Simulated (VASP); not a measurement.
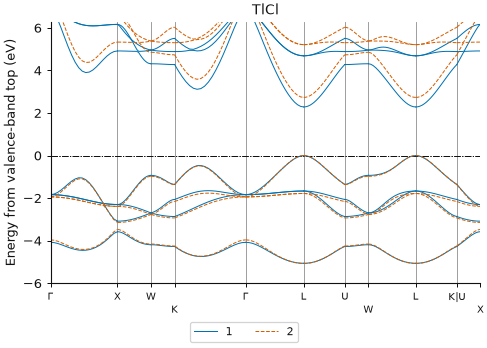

Band structures of rocksalt TlCl, space group Fm-3m (No. 225), 2 atoms in the primitive cell (cubic a = 6.439 Å), by two methods on the same cell. Each is counted from its own valence-band top.

### Which curve is which? The methods: PBEsol, r2SCAN.

1 is PBEsol; 2 is r2SCAN. PBEsol gives a gap of 2.29 eV along the path and r2SCAN gives a gap of 2.73 eV along the path.

Settings. PBEsol: VASP PAW PBE potentials, release 64 (Tl_d, Cl), no spin polarisation, no spin-orbit coupling, 7×7×7 k mesh, 520 eV cutoff, Fermi-Dirac smearing of 0.05 eV (VASP). r2SCAN: VASP PAW PBE potentials, release 64 (Tl_d, Cl), no spin polarisation, no spin-orbit coupling, 7×7×7 k mesh, 520 eV cutoff, Fermi-Dirac smearing of 0.05 eV (VASP).

The PAW data sets were made with another functional. Spin-orbit coupling is left out, which matters for Tl. The usual form of TlCl is CsCl-type.

Wall times with 2 atoms in the input: PBEsol band structure, 53 s; r2SCAN band structure, 3.6 min. They ran on one MPI rank of Intel Xeon 6975P-C (Granite Rapids). Launch command: `mpirun -np 1 vasp_std > vasp.out`. This isn't a like-for-like benchmark. The hosts were shared with other jobs.
